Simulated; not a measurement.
Consider HfSeS.

The calculation's input:

```
crystal:
  lattice:
    - [3.690166785, 0.0, 0.0]
    - [-1.8450833925, 3.1727685771, 0.0]
    - [0.0, 0.0, 6.048634221]
  atoms:
    - { symbol: Hf, position: [0.6666622927, 0.3333245853, 0.9879469349] }
    - { symbol: Se, position: [0.0005261506, 0.0010523012, 0.2543868742] }
    - { symbol: S, position: [0.3328115567, 0.6656231135, 0.7576661909] }
kpoints:
  mp_grid: { grid: [6, 6, 4] }
  band_path:
    path:
      - [0.0, 0.0, 0.0]
      - [0.5, 0.0, 0.0]
      - [0.3333333333, 0.3333333333, 0.0]
      - [0.0, 0.0, 0.5]
      - [0.5, 0.0, 0.5]
      - [0.3333333333, 0.3333333333, 0.5]
    npoints: 1
hamiltonian:
  xc: hse06
scf:
  occupations: { method: fixed }
  n_extra_bands: 4
output:
  forces: true
  stress: true
  eigenvalues: true
  write_density: true
  write_potential: true
  elf: true
  volumetric_format: npy
```

Command:

```sh
dft run input.yaml --threads 4 --pin off --max-ram 4608MiB --backend cpu --events-out ev --progress --plain --runs-dir out
```

Below, planes, directions and counts refer to the conventional cell (a = 6.35 Å, b = 3.69 Å, c = 6.05 Å, α = 90.00°, β = 90.00°, γ = 90.00°).

Space group Cm; a cell that goes back to a database of computed crystals (as listed there, or changed since), not necessarily the ambient phase; started from the database structure prototype, which need not be the ambient phase; changed on purpose from its base cell (uniaxial y strain -0.7%).

Computed with DFT, HSE06, plane waves, PAW.

### What can the converged valence pseudo-density and electron localisation function tell about the bonding?

Hf–S (2.54 Å): ρ is about 0.47 e/Å³ halfway; the ELF peaks at about 0.85 in the valence shell of S, 0.8 Å from its nucleus, and is about 0.40 at the midpoint.
Hf–Se (2.66 Å): the density is about 0.43 e/Å³ at the midpoint; the ELF is about 0.50 at the midpoint.

### Does the calculation make it a metal, or give it a gap?

It is gapped, with a Kohn–Sham gap of 1.3 eV at the computed k-points (the band edges may lie off the mesh, which would make the gap smaller).

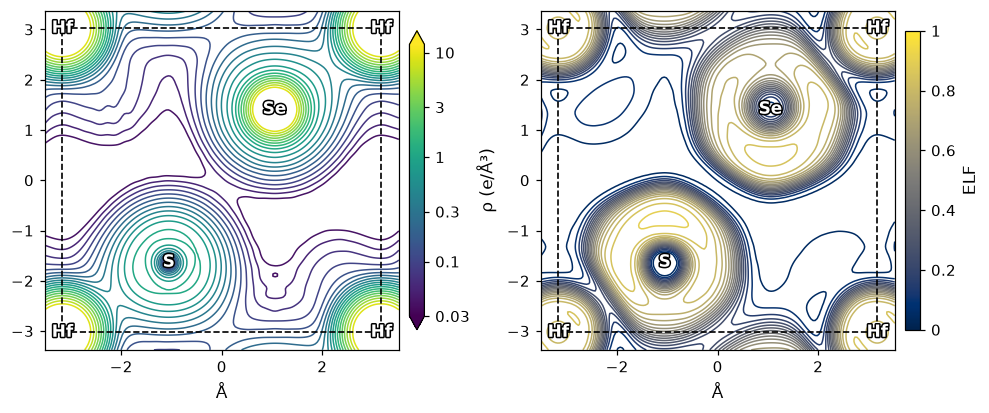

Computed valence pseudo-density and electron localisation function on the (010) plane of the conventional cell, in this order. 

In a PAW calculation such maps are meaningful between the atoms, not at the nuclei.

Timing: the HSE06 single point behind this (3 atoms in its input) took 1.9 min of wall time on 4 threads of Arm Neoverse V1, with a peak memory of 2.7 GiB. The host was shared, so the time is rough. The program was a development build.
